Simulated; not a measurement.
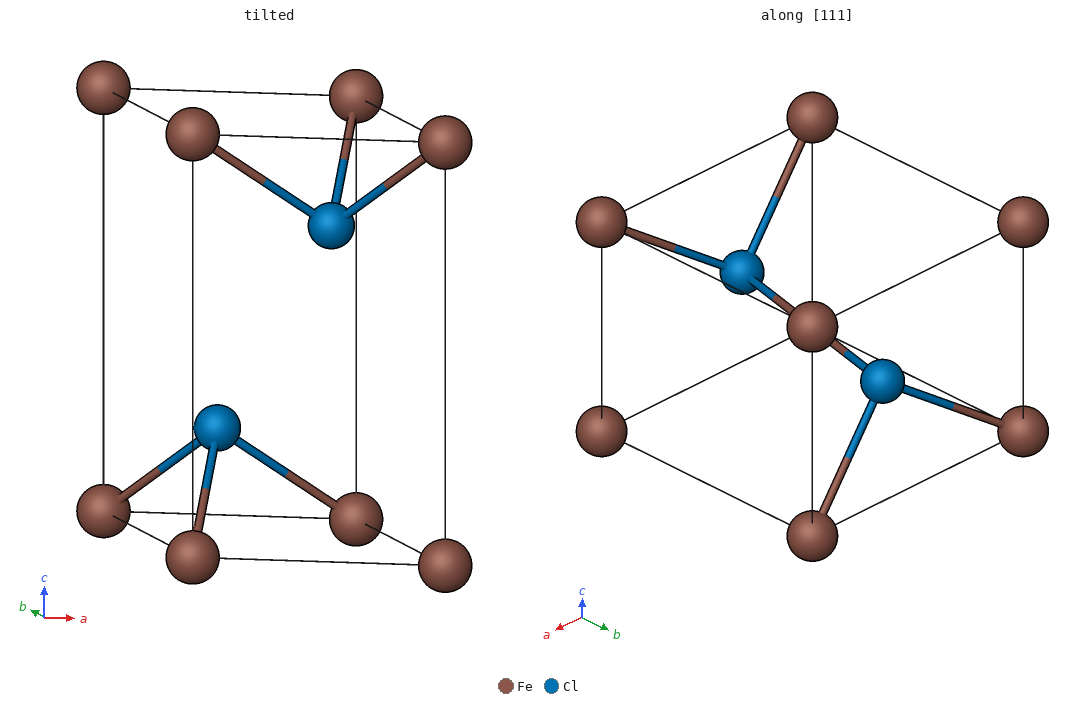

The image is a ball-and-stick drawing of a crystal, viewed slightly off an axis and along [111]. The conventional unit cell is outlined; an atom on or near a face, edge or corner is repeated at each equivalent position. Cell: a = 3.483 Å, b = 3.483 Å, c = 5.865 Å, α = 90.00°, β = 90.00°, γ = 120.00°.

The structure is one of FeCl$_{2}$. The structure has P-3m1 (No. 164) symmetry and a primitive hexagonal lattice. Among the common structure types it is cadmium iodide (CdI₂, 1T) type. With Z = 1, the cell contains 1 Fe, 2 Cl. Around each Fe lie six Cl in an octahedral arrangement at about 2.5 Å. The neighbours of Cl are three Fe in a trigonal pyramidal arrangement at about 2.5 Å. The contacts within bonding distance build FeCl2 layers parallel to (001).

The structure comes from a structure based on an entry of the Crystallography Open Database. This is the structure after a relaxation with DFT PBE+D3(BJ), scalar-relativistic, plane waves, PAW.

Run time: a run of the PBE+D3(BJ) cell relaxation behind this (3 atoms in its input) took 5.4 min of wall time on one thread (processor not recorded). The program was a development build.
